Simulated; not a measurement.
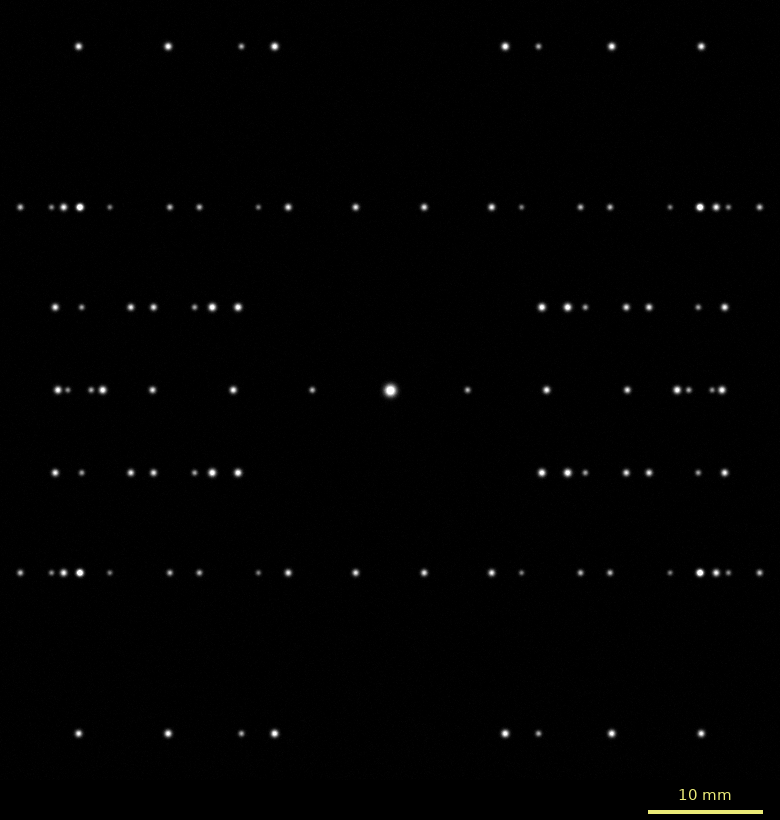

Simulated X-ray rotation photograph: Cu Kα radiation (λ = 1.5418 Å), cylindrical film of radius 30.0 mm unrolled, rotation axis vertical and normal to the beam, kinematic intensities without Lorentz or polarisation factors, the film spanning ±63° about the beam; spots down to d = 1.42 Å.

Measure the layer lines and find the identity period along the axis.

The first layer line lies 7.3 mm from the equator, so tan ν = 0.244, sin ν = 0.237 and the period is λ/sin ν = 6.50 Å. Further lines follow at 16.2, 30.4 mm.

The crystal is Sr2N, space group R-3m (No. 166), a = 3.75 Å, c = 20.22 Å (hexagonal axes). Structure: the end point of a relaxation at fixed volume with the program, DFT PBEsol, scalar-relativistic, plane waves, PAW.

About which axis was it rotated?

About [210] (or an equivalent direction), whose length in the conventional cell is 6.498 Å.

Time and hardware: the PBEsol fixed-volume relaxation behind this (3 atoms in its input) needed 20 s of wall time on 4 threads (processor not recorded). The program was a development build.
